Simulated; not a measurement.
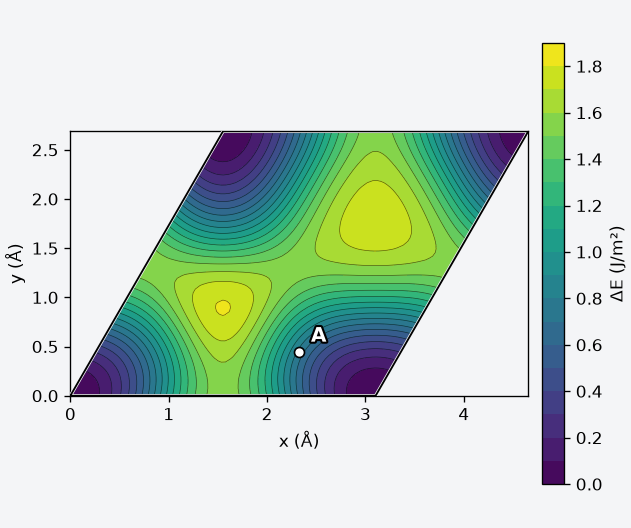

TaN (P6_3mc, No. 186; 8 atoms in the cell). Gamma surface: rigid slide across a plane, one fault a cell; the plane is (0 0 1) of the conventional cell, and the faces at the cut hold Ta and N. Places are given modulo a cell vector. The map is drawn in real space over the plane of the slide. Nothing is relaxed (rigid halves, spacing across the cut fixed). The grid has 12 × 12 points; 31 points were computed and 113 follow by symmetry. Energies are in J/m², from the lowest grid point. Level of theory: DFT LDA, scalar-relativistic, plane waves, PAW. Settings: cutoff 520 eV, k-mesh 14×14×4 in the order of the run's cell vectors, gaussian smearing 0.15 eV, no spin polarisation.

In the figure: filled contours, the outline of one cell of the plane, the point A. Between grid points the surface is interpolated.

Q: Which way does the force act at A, and how strong is it?

A: A, at (8/12, 2/12) of the cell vectors, is not a stationary point. The computed force is 0.83 eV/Å in the plane, pointing down and right in the picture (components 0.71 and −0.41 eV/Å, for the cell of 8.34 Å², or 1.6 J/m² for each Å).

The run behind this (8 atoms in its input) took 11 min (wall time) on 4 threads of Intel Xeon 6975P-C (Granite Rapids). Launch command: `dft run input.yaml --threads 4 --pin off --max-ram 8192MiB --backend cpu --events-out ev --progress --plain --runs-dir out`. The host was shared with other jobs. The program was a development build.
